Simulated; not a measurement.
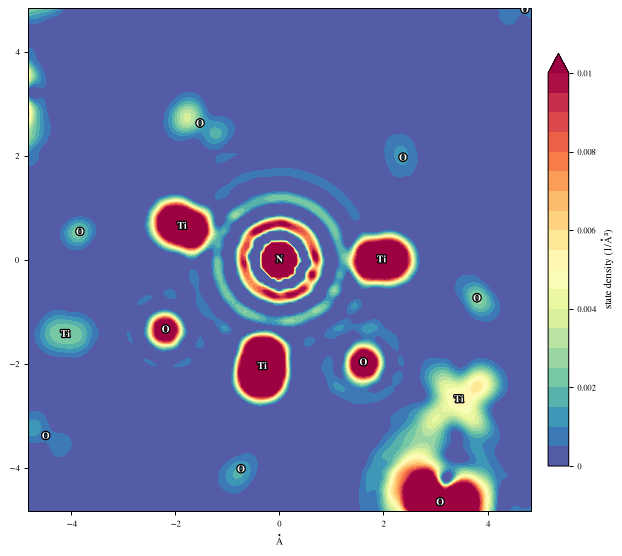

Figure 1: N on an oxygen site in TiO2 (48-site supercell, relaxed). Density of the Kohn–Sham states between +0.34 and +0.50 eV from the Fermi level (set midway between the highest filled and lowest empty level), scaled to one electron: a map on a plane through the defect site (centre) and two of its neighbours; periodic copies of the defect may show near the edges.

Host space group C2/c; k mesh 2×2×1, Gaussian smearing of 0.05 eV; spin-polarised. The host cell comes from a database of computed structures, not from a measurement. Periodic copies of the defect are only 7.7 Å apart, so its states may overlap. The defect started at one place with small seeded moments; other sites and spin states weren't tried.

Method: DFT PBE, scalar-relativistic, plane waves, PAW.

Core electrons are frozen (PAW), so the fields are smoothed inside the atomic spheres.

> Describe this state.

The state is localised: about 85 % of it stands above the even share that like atoms far from the site hold, and about 60 % lies on the four atoms within 2.1 Å of the site, out of 48. The largest shares are on the N atom at the site (50 %), one Ti atom 2.1 Å from the site (under 10 %) and two O atoms 2.8 Å from the site (10 % together).
- Shares are sums over atomic cells sized by the Bader volumes.
- Projected on a minimal set of atomic orbitals, a measure other than the cells, its character is N 2p (45 %), O 2p (30 %) and Ti 3d (25 %).
- The window holds 1 spin-orbital, empty, all of one spin.
- The perfect supercell's gap on this k mesh is 2.1 eV (semilocal functionals narrow gaps, and a coarse mesh can miss the band edges).

Cost: 4 timed runs behind this (inputs of 48 atoms) needed 11 s to 5 min of wall time each, on 4 threads of Arm Neoverse N1. Launch command: `dft run input.yaml --threads 4 --pin off --max-ram 10240MiB --backend cpu --events-out ev --progress --plain --runs-dir out`. The machines were shared with other jobs. The program was a development build.
